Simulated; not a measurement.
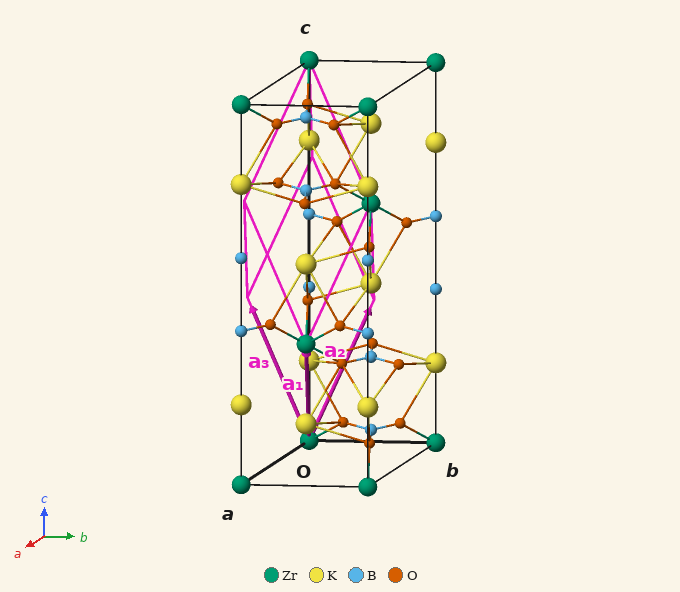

For K₂ZrB₂O₆, coordinates from a relaxation with DFT, PAW plane waves, r2scan: the conventional cell (thin) and a primitive cell (coloured, vectors a₁, a₂, a₃). The drawing is computed from the coordinates (standard cell, symmetry found to 0.002 Å).

a = 5.297 Å, b = 5.297 Å, c = 17.445 Å, α = 90.00°, β = 90.00°, γ = 120.00°.

Q: What is the centring, and how are the primitive vectors built?

A: R, rhombohedral (trigonal, hexagonal axes), with lattice points at (0, 0, 0), (2/3, 1/3, 1/3), (1/3, 2/3, 2/3). a₁ = 2/3 a + 1/3 b + 1/3 c; a₂ = −1/3 a + 1/3 b + 1/3 c; a₃ = −1/3 a − 2/3 b + 1/3 c.

Q: Give the primitive cell's size and content.

A: Edges 6.570, 6.570, 6.570 Å; angles 47.55°, 47.55°, 47.55°; volume 141.32 Å³, 1/3 of the conventional cell; 11 of its 33 atoms.

Time and hardware: the run behind this (11 atoms in its input) took 1.9 min of wall time on 2 threads of Arm Neoverse V2. The host was shared, and the program was a development build.
